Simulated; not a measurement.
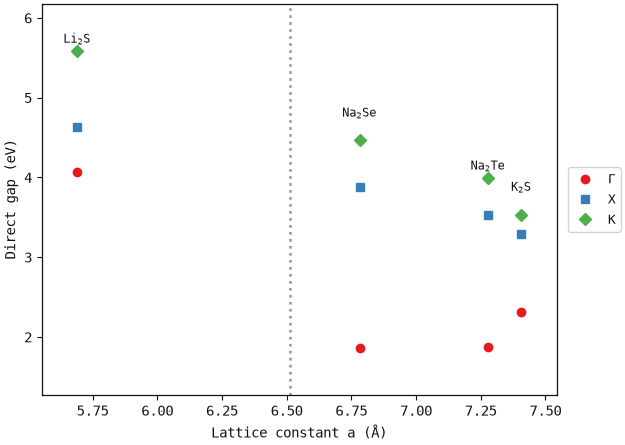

Direct gap at each named k point, for five antifluorite-type crystals against the lattice constant, each in a cell relaxed with r2SCAN. All by the program with LDA, without spin-orbit coupling, no moments; potentials: built-in PAW set.

| compound | a (Å) | k mesh | Γ (eV) | X (eV) | K (eV) | smallest gap found (eV) |
| --- | --- | --- | --- | --- | --- | --- |
| Li$_{2}$S | 5.691 | 8×8×8 | 4.07 | 4.64 | 5.58 | 3.17 |
| Na$_{2}$Se | 6.782 | 6×6×6 | 1.86 | 3.88 | 4.46 | 1.86 |
| Na$_{2}$Te | 7.278 | 6×6×6 | 1.87 | 3.53 | 3.99 | 1.87 |
| K$_{2}$S | 7.405 | 6×6×6 | 2.31 | 3.29 | 3.53 | 2.11 |

Na$_{2}$S (a = 6.511 Å, dotted line) is left out. Estimate its value at Γ.

A straight line through the other values at Γ gives 2.86 eV. The run gives 2.29 eV at Γ, 4.13 eV at X and 4.74 eV at K, so the line misses by 0.57 eV: a straight line in the lattice constant doesn't capture this level.

Does the value at Γ follow the lattice constant?

Loosely: it tends to fall by about 1.1 eV per Å (correlation −0.83). That rests on Li$_{2}$S alone: without it the correlation is −0.06. More than one element changes from compound to compound, so size isn't the only cause. The lowest value is 1.86 eV (Na$_{2}$Se) and the highest 4.07 eV (Li$_{2}$S).

The PAW data sets were made with another functional. LDA, GGA and most meta-GGA functionals understate gaps. Spin-orbit coupling is left out, which matters for Te and Se. In Li$_{2}$S and K$_{2}$S the smallest gap is indirect or lies off these points.

Time and hardware: 5 timed runs behind this (LDA single point; inputs of 3 atoms) needed 0.58 to 2.2 s of wall time each (median 1.5 s), on 2 threads of Arm Neoverse N1 or Intel Xeon Platinum 8488C (Sapphire Rapids), where recorded. Launch command: `dft run input.yaml --threads 2 --pin off --max-ram 2211MiB --backend cpu --events-out ev --progress --plain --runs-dir out`. Some hosts were shared with other jobs. The program was a development build.
